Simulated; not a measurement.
```
Be Au
1.0
     4.65869    0.00000    0.00000
     0.00000    4.65869    0.00000
     0.00000    0.00000    4.65869
Be Au
4 4
Direct
  0.84543 0.84543 0.84543
  0.65457 0.15457 0.34543
  0.34543 0.65457 0.15457
  0.15457 0.34543 0.65457
  0.15264 0.15264 0.15264
  0.34736 0.84736 0.65264
  0.65264 0.34736 0.84736
  0.84736 0.65264 0.34736
```

Space group P2₁3.

These are results of DFT PBEsol, plane waves, PAW, not measurements.

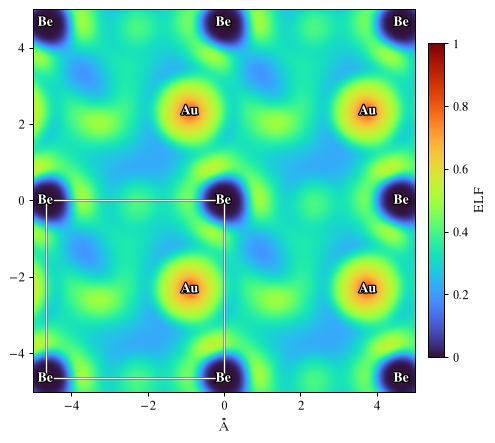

BeAu. Electron localisation function on the (100) plane of the conventional cell.

Q: What do the fields say about this system?

A: The section cuts through Be and Au sites. Atoms just off the plane (Be, 0.9 Å away and Au, 0.9 Å away) can leave unmarked features too. Be–Au (2.50 Å): the ELF is about 0.40 at the midpoint. The features right at Au lie inside the PAW spheres, where the map follows smoothed inner orbitals and isn't to be read closely.

Q: Does the calculation give a band gap?

A: It has no gap at the Fermi level in this calculation.

Run time: the run behind this (8 atoms in its input) took 56 s (wall time) on one thread of Arm Neoverse V1. The host was shared, so the time is rough. The program was a development build.
